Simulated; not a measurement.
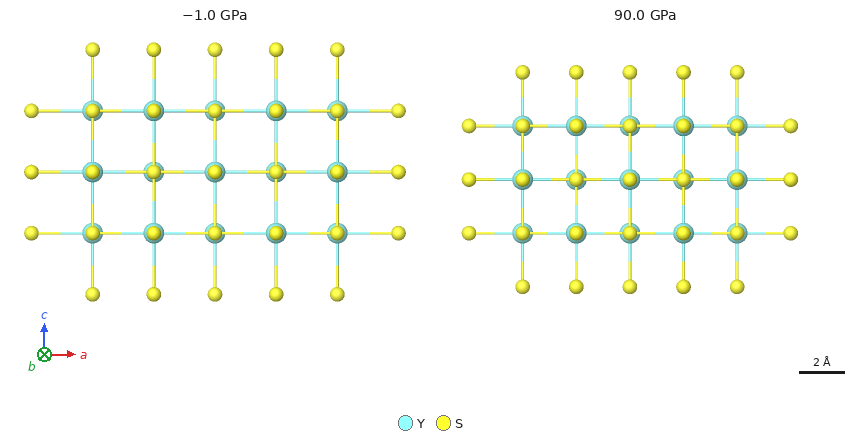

Solid YS (set up in Fm-3m), relaxed (cell and atoms) at several target pressures. The picture shows the first and the last member. A ball-and-stick model of the conventional cell (4 times the calculation's cell), repeated 2 × 1 × 1 with one cell outlined, seen along the b axis. Lengths and directions refer to the drawn axes.

Computed with an electronic-structure code: DFT PBEsol, scalar-relativistic, plane waves, PAW. (plane-wave cutoff 420 eV; k-point mesh 14 × 14 × 14 at −1.0 to 50.0, 16 × 16 × 16 at 90.0 GPa; occupations gaussian; smearing width 0.1 eV; no spin polarisation; cell and atoms relaxed; force threshold 0.008 eV/Å)

```csv
pressure (GPa),volume (Å³/atom),a (Å)
−1.0,20.543,5.478
0.0,20.350,5.460
1.0,20.144,5.442
4.0,19.615,5.394
12.0,18.508,5.290
25.0,17.195,5.162
50.0,?,?
90.0,13.844,4.802
```

Question: One row is withheld. What does the calculation give there?

Answer: Murnaghan's form V = V₀(1 + B′P/B₀)^(−1/B′), with V₀ = 20.350 Å³ from the row at zero pressure, fits the other rows with B₀ = 106 GPa and B′ = 3.68 (largest miss 0.028 Å³). At 50.0 GPa it gives 20.350 × (1 + 3.68 × 50.0/106)^(−1/3.68) = 15.481 Å³ per atom. The calculation gives 15.518 Å³/atom (a = 4.989 Å). The estimate is 0.037 Å³/atom too low. From the first member to the last: Y–Y 3.873 → 3.396 Å, S–Y 2.739 → 2.401 Å.

The whole series:

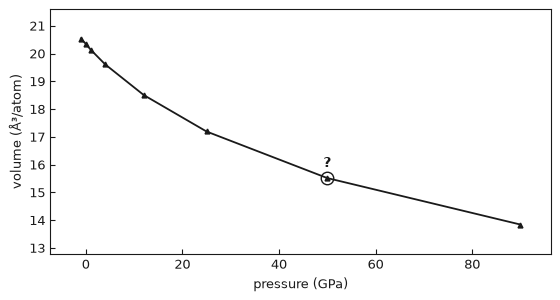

Whether another phase lies lower wasn't checked.

Run times: 8 of the runs behind this (inputs of 2 atoms) needed 6.7 to 16 s of wall time each (median 8.8 s), on 1 to 2 threads of Arm Neoverse V1 or Arm Neoverse V2. For example: PBEsol cell relaxation, 6.7 s on 2 threads. Launch command of the longest: `dft run input.yaml --threads 1 --pin off --max-ram 2560MiB --backend cpu --events-out ev --progress --plain --runs-dir out`. The hosts were shared, so the times are rough. The program was a development build.
